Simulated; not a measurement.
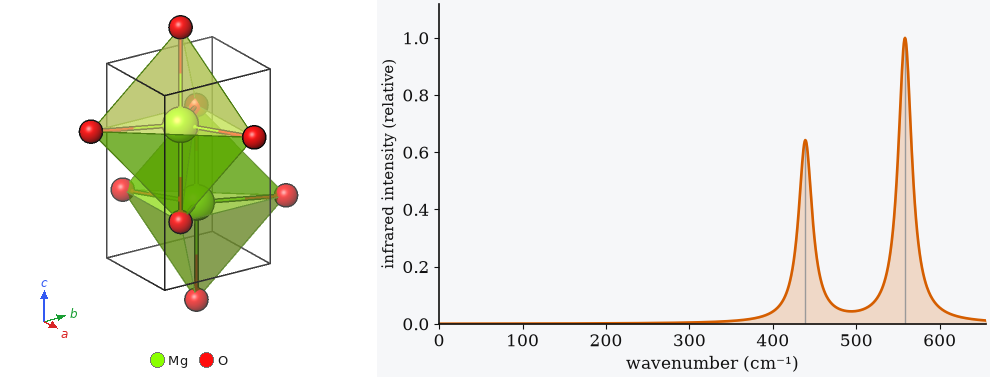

The figure shows the infrared spectrum of the zone-centre phonons for MgO, space group P6_3/mmc (No. 194). Lines are broadened by Lorentzians of 20 cm⁻¹ full width; the spectrum is scaled to its strongest line. These are zero-field (TO) frequencies; inactive modes don't show. The conventional cell is drawn beside the plot.

Structure:
```cif
data_structure
_symmetry_space_group_name_H-M 'P 1'
_symmetry_Int_Tables_number 1
_cell_length_a 3.3902
_cell_length_b 3.3902
_cell_length_c 4.0747
_cell_angle_alpha 90.000
_cell_angle_beta 90.000
_cell_angle_gamma 120.000
_cell_volume 40.56
loop_
_atom_site_label
_atom_site_type_symbol
_atom_site_fract_x
_atom_site_fract_y
_atom_site_fract_z
_atom_site_occupancy
Mg1 Mg 0.66667 0.33333 0.75000 1
Mg2 Mg 0.33333 0.66667 0.25000 1
O1 O 0.66667 0.33333 0.25000 1
O2 O 0.33333 0.66667 0.75000 1
```

Computed with an electronic-structure code: infrared-active and silent optical phonons at the zone centre of an insulator with atoms at rest in the given cell, intensity summed over the level, zero macroscopic field, imaginary frequencies are negative, field response on a mesh refined by the program; PAW. Level: LDA, no spin polarisation.

- wave cutoff: 420 eV
- k mesh: 12×12×6
- occupations: fixed
- pressure: 8 GPa

Which are the strongest infrared lines?

The strongest infrared line is at 558.4 cm⁻¹, followed by 439.0 (64 % of it).

Cost: the LDA phonon run behind this took 2.1 min of wall time on one thread of Intel Xeon Platinum 8488C (Sapphire Rapids), with a peak memory of 1.1 GiB. Launch command: `dft run input.yaml --threads 1 --pin off --max-ram 3072MiB --backend cpu --events-out ev --progress --plain --runs-dir out`. The host was shared, so the time is rough. The program was a development build.
